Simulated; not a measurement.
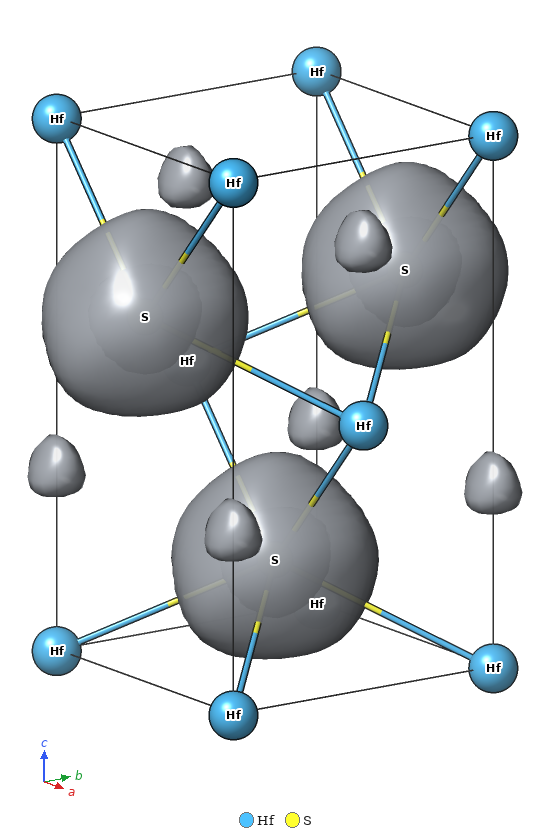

HfS. Isosurface of the electron localisation function at 0.7 (grey), seen at an oblique angle. Only the valence region is drawn (cores and ρ < 0.01 e/Å³ removed). Sticks mark near contacts.

Space group Amm2; a structure from a database of computed crystals, not necessarily the ambient phase; changed on purpose from its base cell (mode 6 frozen in at +0.107 Å, strain +e along z and -e/2 along x and y -0.0350); not relaxed (largest force 1.4 eV/Å); computed pressure about 2 GPa in this cell; PAW files of the earlier set (soft_1).

These are results of an electronic-structure code, DFT PBE, scalar-relativistic, plane waves, PAW, not measurements.

In a PAW calculation such maps are meaningful between the atoms, not at the nuclei.

```cif
data_structure
_symmetry_space_group_name_H-M 'P 1'
_symmetry_Int_Tables_number 1
_cell_length_a 3.3312
_cell_length_b 3.4575
_cell_length_c 5.9885
_cell_angle_alpha 90.000
_cell_angle_beta 90.000
_cell_angle_gamma 90.000
_cell_volume 68.97
loop_
_atom_site_label
_atom_site_type_symbol
_atom_site_fract_x
_atom_site_fract_y
_atom_site_fract_z
_atom_site_occupancy
Hf1 Hf 0.00000 0.50000 0.49673 1
Hf2 Hf 0.00000 0.00000 0.99673 1
S1 S 0.50000 0.50000 0.18485 1
S2 S 0.50000 0.00000 0.68485 1
```

Q: Identify the bonds, lone pairs and shells in this picture.

A: At this value the surface marks out two regions wrapped around S (the valence shell of each) and two pockets between the atoms, centred on no nucleus (multi-centre or interstitial), counted in one cell of 4 atoms. Regions shared between cells count once.

Values along some short contacts:
Hf–S (2.50 Å): the ELF peaks at about 0.85 in the valence shell of S, 0.8 Å from its nucleus, and is about 0.30 at the midpoint: no shared electron pair shows on this line. Hf–S (2.65 Å): the ELF peaks at about 0.85 in the valence shell of S, 0.8 Å from its nucleus, and is about 0.25 at the midpoint: no shared electron pair shows on this line.

Q: Does the calculation make it a metal, or give it a gap?

A: It is gapless in this calculation (a metal or semimetal).

Time and hardware: the PBE single point behind this (2 atoms in its input) took 26 s of wall time on one thread of Intel Xeon 6975P-C (Granite Rapids), with a peak memory of 0.64 GiB. Command: `dft run input.yaml --threads 1 --pin off --max-ram 2048MiB --backend cpu --events-out ev --progress --plain --runs-dir out`. The host was shared, and the program was a development build.
